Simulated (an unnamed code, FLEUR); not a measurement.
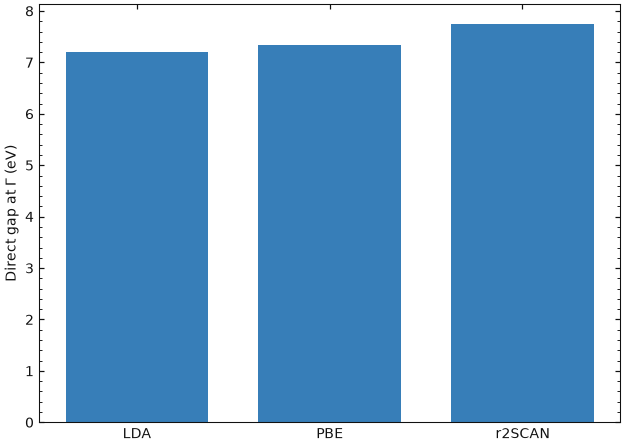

Direct gap at Γ, by several methods on one cell of CsCl-type RbAu, space group Pm-3m, 2 atoms in the cell, volume scaled by a factor 0.96; cubic a = 4.043 Å. All runs are without spin-orbit coupling and carry no moments. The smallest gap is indirect or lies off these points.

**How do the methods rank at Γ?**

From low to high: LDA 7.20, PBE 7.33, r2SCAN 7.74 eV.

| method | program | Γ (eV) |
| --- | --- | --- |
| LDA | unnamed-code LAPW | 7.20 |
| PBE | unnamed-code LAPW | 7.33 |
| r2SCAN | FLEUR | 7.74 |

Settings. LDA: all-electron LAPW, 7×7×7 k mesh, Fermi-Dirac smearing of 0.05 eV (unnamed code). PBE: all-electron LAPW, 7×7×7 k mesh, Fermi-Dirac smearing of 0.05 eV (unnamed code). r2SCAN: all-electron, 7×7×7 k mesh, Fermi-Dirac smearing of 0.05 eV (FLEUR MaX-R8.1 (later development tree)).

These are three of the 4 methods that were run on this cell. The runs come from different programs, which adds differences of its own. Spin-orbit coupling is left out, which matters for Au. LDA, GGA and most meta-GGA functionals understate gaps. r2SCAN: the meta-GGA is that of a development version, with a GGA for the radial functions and cores and without core tails. Over all k points computed the smallest gap is 1.01 eV in LDA, 1.07 eV in PBE and 1.31 eV in r2SCAN, and a mesh with an odd division can miss a smaller one.

Wall-clock times with 2 atoms in the input: LDA single point in the unnamed code, 5.8 s on one thread of Arm Neoverse V1; PBE single point in the unnamed code, 9.1 s on one thread of Arm Neoverse V1. The times give a sense of scale, and aren't a controlled comparison. The hosts were shared, and the unnamed code was a development build.
